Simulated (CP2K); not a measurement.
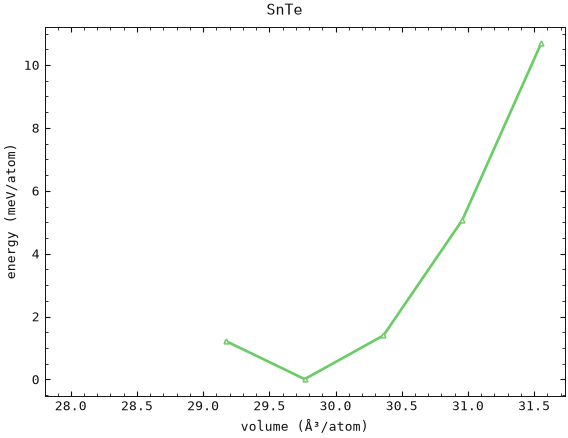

Plotted: energy against volume for SnTe, space group Pm-3m (No. 221).

Cell as given: a = 3.905 Å, b = 3.905 Å, c = 3.905 Å, α = 90.00°, β = 90.00°, γ = 90.00°; 2 atoms.

Computed with CP2K 2026.2: DFT in Gaussian orbitals with a plane-wave density, no spin polarisation; energies at scaled volumes of the given cell, shape and fractions fixed, counted from the fit's minimum, third-order Birch-Murnaghan fit. Level: PBE.

k mesh 7×7×7; occupations Fermi–Dirac; smearing width 0.05 eV; potentials GTH PBE with UZH TZVP basis; density cutoff 8163 eV; program settings ngrids 5, basis sets Te TZVP-MOLOPT-PBE-GTH-q6, basis sets Sn TZVP-MOLOPT-PBE-GTH-q4, cutoff ry 600 Ry, rel cutoff ry 60 Ry.

The points at volume 27.98 Å³/atom and 28.58 Å³/atom are left out of the plot. What values does the calculation give there?

```csv
volume (Å³/atom),energy (meV/atom)
27.98,13.19
28.58,5.46
```

Time and hardware: the PBE equation of state behind this (2 atoms in its input) needed 67 s of wall time on one thread of Arm Neoverse V1. The host was shared with other jobs, which can slow a run.
